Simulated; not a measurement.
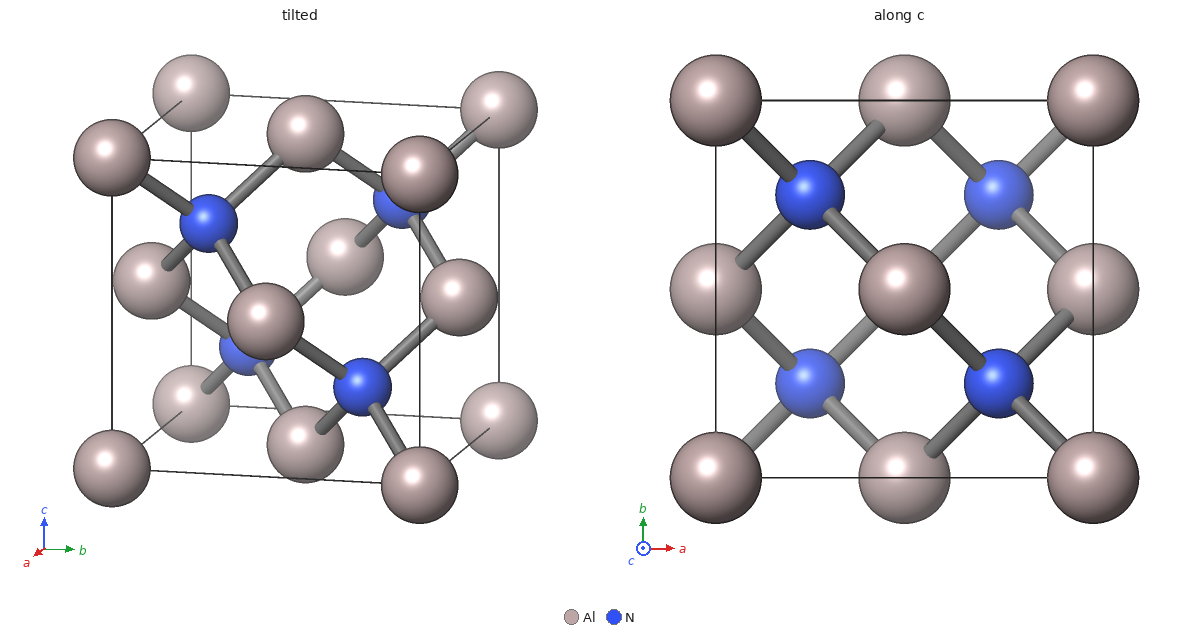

Ball-and-stick drawing of the structure, looking slightly off an axis and along the c axis. Atoms at the boundary of the conventional unit cell (the box) are drawn once for each face, edge or corner they touch.

AlN, space group F-43m (No. 216), a = 4.37 Å, b = 4.37 Å, c = 4.37 Å, α = 90.00°, β = 90.00°, γ = 90.00°.

Method used: DFT PBEsol, scalar-relativistic, plane waves, PAW. It ran with plane waves up to 420 eV, k-points about 0.25 Å⁻¹ apart, no spin polarisation.

Question: How large a gap does the method give, if there is one?

Answer: An insulator at this level, with a gap of 3.19 eV on the k-mesh (the true edges may lie between mesh points, so the gap can be somewhat smaller).

Question: What is the clamped-ion dielectric constant?

Answer: ε∞ averages 4.6.

The structure was taken from a structure listed in the Materials Project. The cell was then strained or its atoms displaced on purpose. It went into a calculation with the program.

Time and hardware: the PBEsol phonon run behind this took 13 s of wall time on one thread of Intel Xeon 6975P-C (Granite Rapids), with a peak memory of 0.48 GiB. The host was shared, so the time is rough. The program was a development build.
